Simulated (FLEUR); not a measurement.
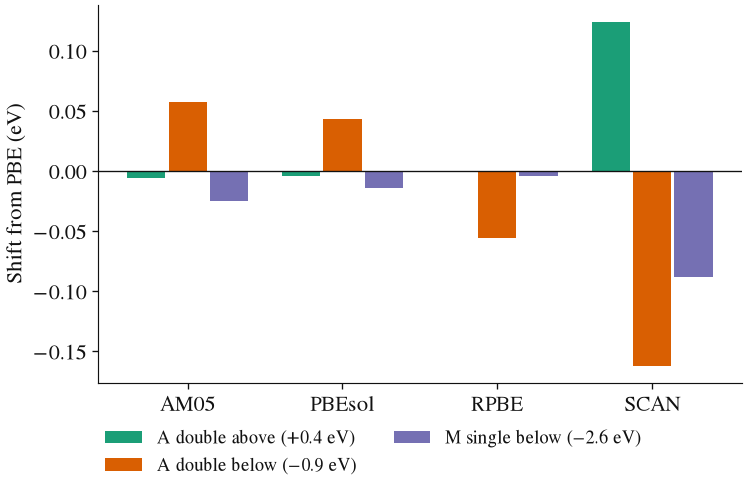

Levels near the Fermi level of AlB2-type ZrB2, space group P6/mmm (No. 191), 3 atoms in the cell (a = 3.170 Å, c = 3.533 Å (hexagonal axes)), a metal, by five methods on one cell, as shifts from PBE. Each level is counted from the Fermi level of its run and named by k point, degeneracy (spin aside) and side; the legend gives its PBE energy.

Which method departs most from PBE, and how?

Answer. SCAN: it moves A double above by +0.12 eV, A double below by −0.16 eV and M single below by −0.09 eV. At these levels the other methods stay within 0.06 eV of PBE.

| method | A double above (eV) | A double below (eV) | M single below (eV) |
| --- | --- | --- | --- |
| AM05 | 0.41 | −0.82 | −2.62 |
| PBE | 0.42 | −0.88 | −2.60 |
| PBEsol | 0.41 | −0.83 | −2.61 |
| RPBE | 0.42 | −0.93 | −2.60 |
| SCAN | 0.54 | −1.04 | −2.68 |

Settings. AM05: all-electron, 10×10×8 k mesh, Fermi-Dirac smearing of 0.05 eV (FLEUR). PBE: all-electron, 10×10×8 k mesh, Fermi-Dirac smearing of 0.05 eV (FLEUR). PBEsol: all-electron, 10×10×8 k mesh, Fermi-Dirac smearing of 0.05 eV (FLEUR). RPBE: all-electron, 10×10×8 k mesh, Fermi-Dirac smearing of 0.05 eV (FLEUR). SCAN: all-electron, 10×10×8 k mesh, Fermi-Dirac smearing of 0.05 eV (FLEUR MaX-R8.1 (later development tree)). No run carries moments or holds spin-orbit coupling.

SCAN: the meta-GGA is that of a development version, with a GGA for the radial functions and cores and without core tails. The Fermi levels are those of this mesh and smearing.

Wall time of the runs with 3 atoms in the input: PBEsol single point, 34 s on 4 MPI ranks; AM05 band structure, 47 s on one thread; RPBE band structure, 48 s on one thread; SCAN band structure, 75 s on one thread; PBE single point, 96 s on one thread. They ran on Arm Neoverse V1 or Arm Neoverse V2. Launch command of the longest: `inpgen -f crystal.txt -profile fastHighL; fleur_MPI`. Each time covers all that its run computed. The hosts were shared with other jobs.
